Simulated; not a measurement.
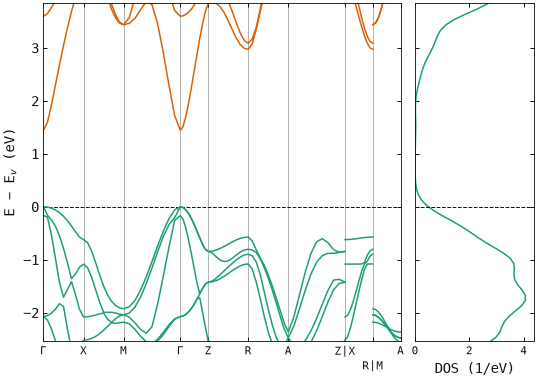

Band structure and density of states. Energies are counted from the top of the valence band. The DOS curve is built from the levels of the k mesh with Gaussians 0.55 eV wide, which also blur the band edges; ripples of that width can come from the mesh.

System: ZnCdS₂, space group P-4m2, 4 atoms in the cell, relaxed with r2SCAN.

Space group P-4m2 (No. 115). a = 3.957 Å, b = 3.957 Å, c = 5.701 Å, α = 90.00°, β = 90.00°, γ = 90.00°
| atom | site | symmetry | x | y | z |
| --- | --- | --- | --- | --- | --- |
| Zn | 1d | -4m2 | 0.0000 | 0.0000 | 0.5000 |
| Cd | 1b | -4m2 | 0.5000 | 0.5000 | 0.0000 |
| S | 2g | 2mm. | 0.5000 | 0.0000 | 0.2760 |

Method: PBE, built-in PAW set, no spin polarisation, no spin-orbit coupling, 6×6×4 k mesh, 420 eV cutoff.

> What does the band structure say about the gap?

The material is gapped. The gap along this path is 1.44 eV and direct: both edges lie at Γ.

> How many bands meet at the valence-band top?

Two bands meet at the valence-band top at Γ: it is doubly degenerate (spin aside). The next level lies only 0.17 eV lower.

LDA, GGA and most meta-GGA functionals understate gaps. The cell comes from a database of computed structures, and whether it is the stable form of this composition wasn't checked.

The PBE band structure behind this (4 atoms in its input) took 16 s of wall time on 2 threads of Arm Neoverse N1, with a peak memory of 0.39 GiB. The command was `dft run input.yaml --threads 2 --pin off --max-ram 2211MiB --backend cpu --events-out ev --progress --plain --runs-dir out`. The host was shared with other jobs. The program was a development build.
